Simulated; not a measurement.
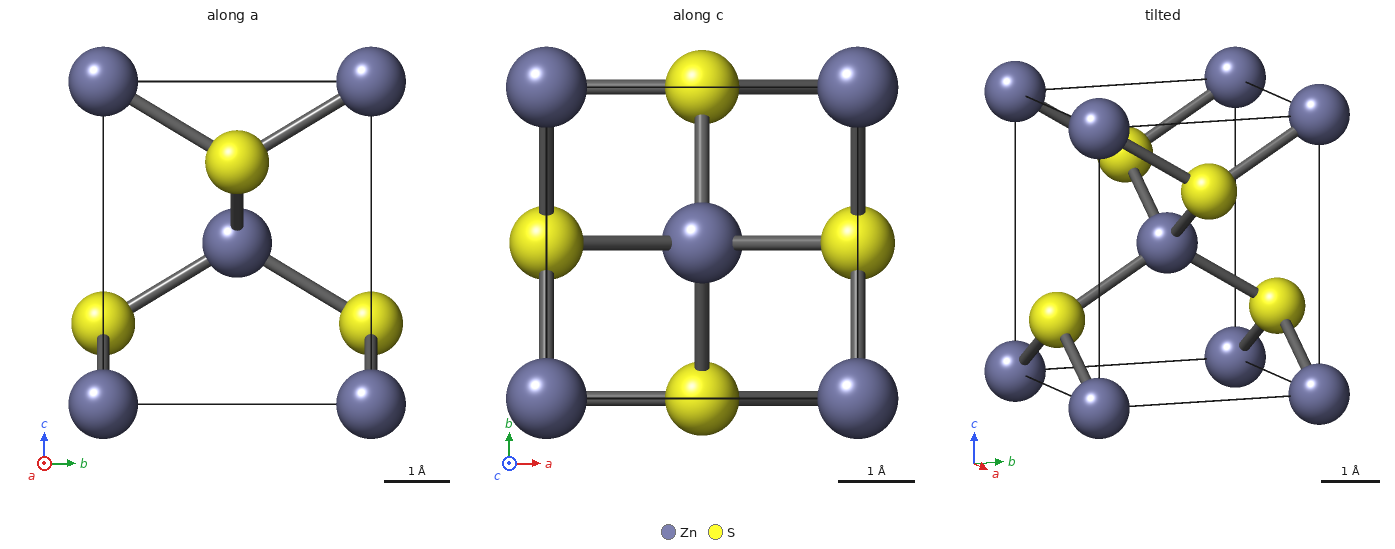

Structure drawing (ball-and-stick), viewed along the a axis, along the c axis and slightly off an axis. The parallelepiped is the conventional unit cell.

It has the composition ZnS. The lattice is body-centred tetragonal and the space group I-4m2 (No. 119). Content of the cell: 2 Zn, 2 S (Z = 2). Zn is linked to four S in a distorted tetrahedral arrangement at about 2.4 Å. Each S atom is coordinated by four Zn in a distorted tetrahedral arrangement at about 2.4 Å. The bonds build a three-dimensional framework.

Origin of the cell: a structure as deposited in the Crystallography Open Database. The cell was then strained or its atoms displaced on purpose. It was run through an electronic-structure code as a DFT input.

At this level of theory the cell isn't at rest (stretched, at -9 GPa), so its distances can differ from those at equilibrium, the more so the softer the solid.

The LDA single point behind this (2 atoms in its input) took 3.6 s (wall time) on one thread (processor not recorded). The program was a development build.
